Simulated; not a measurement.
**B5W2: density, localisation and related maps**

```yaml
crystal:
  lattice:
    - [3.09585, 0.00000, 0.00000]
    - [-1.54793, 2.68109, 0.00000]
    - [0.00000, 0.00000, 21.39377]
  atoms:
    - { symbol: B, position: [0.00000, 0.00000, 0.18526] }
    - { symbol: B, position: [0.66667, 0.33333, 0.51859] }
    - { symbol: B, position: [0.33333, 0.66667, 0.85193] }
    - { symbol: B, position: [0.66667, 0.33333, 0.14807] }
    - { symbol: B, position: [0.33333, 0.66667, 0.48141] }
    - { symbol: B, position: [0.00000, 0.00000, 0.81474] }
    - { symbol: B, position: [0.00000, 0.00000, 0.33103] }
    - { symbol: B, position: [0.66667, 0.33333, 0.66436] }
    - { symbol: B, position: [0.33333, 0.66667, 0.99770] }
    - { symbol: B, position: [0.66667, 0.33333, 0.00230] }
    - { symbol: B, position: [0.33333, 0.66667, 0.33564] }
    - { symbol: B, position: [0.00000, 0.00000, 0.66897] }
    - { symbol: B, position: [0.33333, 0.66667, 0.16667] }
    - { symbol: B, position: [0.00000, 0.00000, 0.50000] }
    - { symbol: B, position: [0.66667, 0.33333, 0.83333] }
    - { symbol: W, position: [0.00000, 0.00000, 0.07666] }
    - { symbol: W, position: [0.66667, 0.33333, 0.41000] }
    - { symbol: W, position: [0.33333, 0.66667, 0.74333] }
    - { symbol: W, position: [0.66667, 0.33333, 0.25667] }
    - { symbol: W, position: [0.33333, 0.66667, 0.59000] }
    - { symbol: W, position: [0.00000, 0.00000, 0.92334] }
```

Space group R-3m; a structure taken from a database or generated by program, which may or may not match a known phase; computed without spin polarisation.

Method: DFT PBE, scalar-relativistic, plane waves, PAW.

In a PAW calculation such maps are meaningful between the atoms, not at the nuclei.

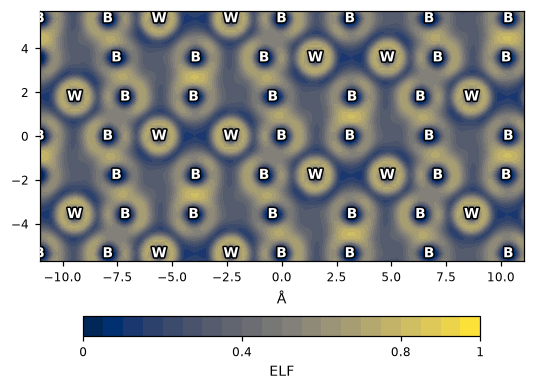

Figure 1. Electron localisation function on the (110) plane of the conventional cell.

Describe what can be read from this map.

Answer. The section cuts through B and W sites. B–B (1.79 Å): the ELF peaks at about 0.80 between the atoms. B–W (2.32 Å): the ELF peaks at about 0.65 in the valence shell of B, 0.8 Å from its nucleus, and is about 0.35 at the midpoint. B–B (1.83 Å): the ELF peaks at about 0.70 between the atoms. B–W (2.39 Å): the ELF peaks at about 0.65 in the valence shell of B, 0.8 Å from its nucleus, and is about 0.30 at the midpoint. B–W (2.46 Å): the ELF peaks at about 0.60 in the valence shell of B, 0.8 Å from its nucleus, and is about 0.25 at the midpoint: no localised pair shows between them. The features right at W lie inside the PAW spheres, where the map follows smoothed inner orbitals and isn't to be read closely.

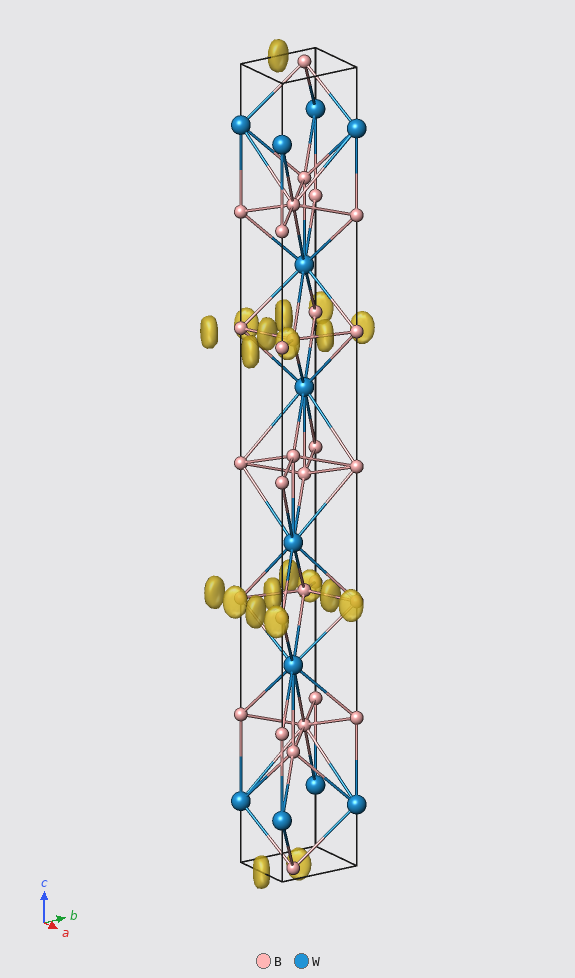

Figure 2. Isosurface of the ELF at 0.75 (yellow), seen slightly off an axis. Only the valence region is drawn (cores and ρ < 0.01 e/Å³ removed). Sticks mark near contacts.

What do the ELF domains correspond to?

Answer. The ELF exceeds this value in nine regions between bonded B–B atoms, counted in one cell of 21 atoms. Any copies at cell faces, edges or corners count once.

Does the calculation give a band gap?

Answer. It is metallic or semimetallic at this level of theory: no gap opens.

Run time: a run of the PBE cell relaxation behind this (7 atoms in its input) took 62 s of wall time on one thread of Intel Xeon 6975P-C (Granite Rapids), with a peak memory of 0.61 GiB. Launch command: `dft run input.yaml --threads 1 --pin off --max-ram 2560MiB --backend cpu --events-out ev --progress --plain --runs-dir out`. The host was shared with other jobs. The program was a development build.
